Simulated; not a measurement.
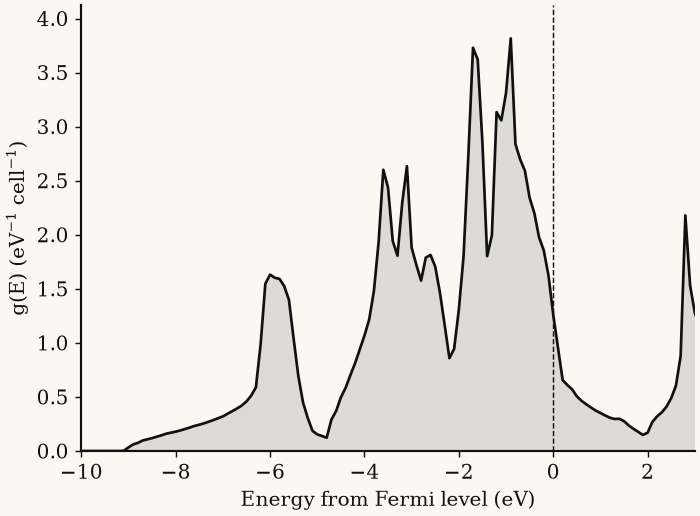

Density of states. Energies are counted from the Fermi level.

System: CsCl-type RuAl, space group Pm-3m (No. 221), 2 atoms in the cell.

```
Ru Al
1.0
     2.99160    0.00000    0.00000
     0.00000    2.99160    0.00000
     0.00000    0.00000    2.99160
Ru Al
1 1
Direct
  0.50000 0.50000 0.50000
  0.00000 0.00000 0.00000
```

Level of theory: LDA, Ru d U = 4 eV, built-in PAW, no spin polarisation, no spin-orbit coupling, 9×9×9 k mesh in the self-consistent step, 420 eV cutoff, Fermi-Dirac smearing of 0.05 eV.

Question: What is the density of states at the Fermi level?

Answer: It is a metal. The density of states is about 1.3 per eV and cell at the Fermi level (mean within 0.1 eV) and changes fast nearby: within 0.3 eV it runs from 0.61 to 2 per eV and cell.

The density of states comes from the program's own step for it, whose mesh and broadening can differ from those of the self-consistent step. U without spin polarisation on a metal has little footing. The U is typed as a test and isn't derived for this compound. The PAW data sets were made with another functional. The cell is at −11 GPa in this functional.

The run behind this (2 atoms in its input) took 1.9 s of wall time on 2 threads of Arm Neoverse V1, with a peak memory of 0.28 GiB. The command was `dft run input.yaml --threads 2 --pin off --max-ram 5632MiB --backend cpu --events-out ev --progress --plain --runs-dir out`. The host was shared with other jobs. The program was a development build.
